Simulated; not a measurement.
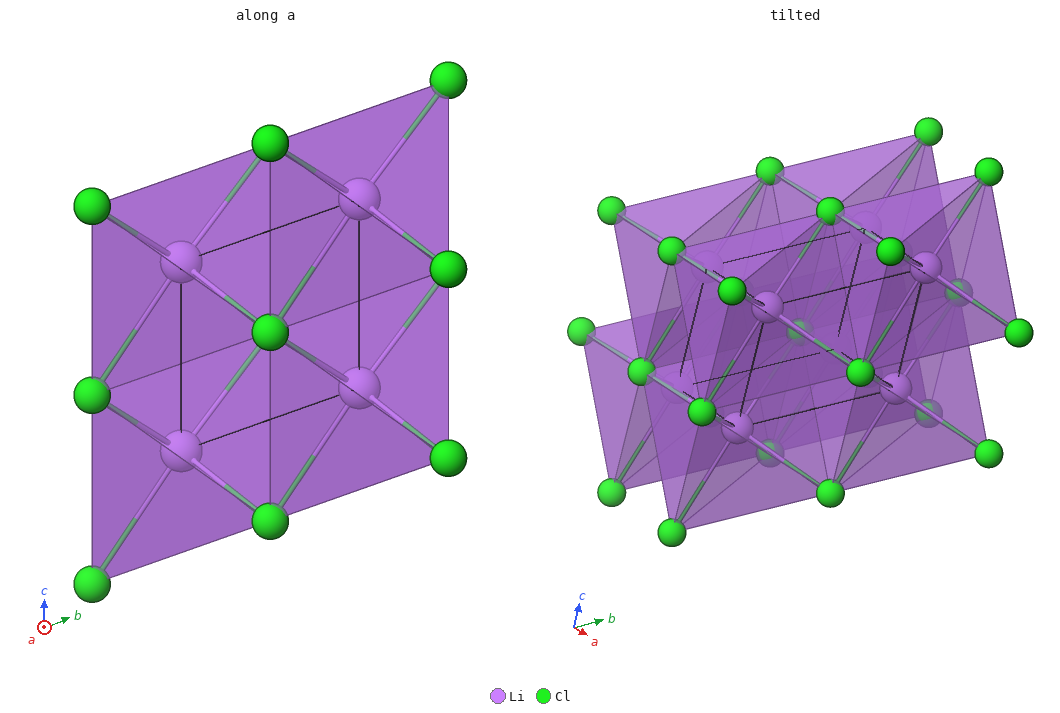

Polyhedral representation of a periodic structure, projected along the a axis and slightly off an axis. Thin lines show the simulation cell, with boundary atoms drawn in all their periodic places. A few atoms beyond the faces are included.

Input deck:
```yaml
crystal:
  lattice:
    - [0.0, 2.56476, 2.56476]
    - [2.56476, 0.0, 2.56476]
    - [2.56476, 2.56476, 0.0]
  atoms:
    - { symbol: Li, position: [0.0, 0.0, 0.0] }
    - { symbol: Cl, position: [0.5, 0.5, 0.461009997] }
basis:
  ecutwfc: 500
kpoints:
  mp_grid: { grid: [8, 8, 8] }
hamiltonian:
  xc: r2scan
scf:
  occupations: { method: gaussian, width: 0.05 }
output:
  forces: true
  stress: true
  eigenvalues: true
  write_density: true
  write_potential: true
  elf: true
  volumetric_format: npy
```
Run as:
```sh
dft run input.yaml --threads 1 --pin off --max-ram 2560MiB --backend cpu --events-out ev --progress --plain --runs-dir out
```

Level of theory and settings: DFT r2SCAN, scalar-relativistic, plane waves, PAW, plane-wave cutoff 500 eV, Brillouin-zone sampling on an 8×8×8 mesh, Gaussian smearing of 0.05 eV, no spin polarisation.

What does the calculation say: metal or gapped?

Answer. An insulator at this level, with a gap of 7.21 eV on the k-mesh (the true edges may lie between mesh points, so the gap can be somewhat smaller).

State the hydrostatic pressure.

Answer. The computed pressure is -0.1 GPa, close to zero.

It goes back to a structure as deposited in the Crystallography Open Database. The cell was then strained or its atoms displaced on purpose. A calculation with the program used it as input.

Run time: the r2SCAN single point behind this (2 atoms in its input) took 15 s of wall time on one thread of Arm Neoverse N1, with a peak memory of 0.41 GiB. The host was shared, and the program was a development build.
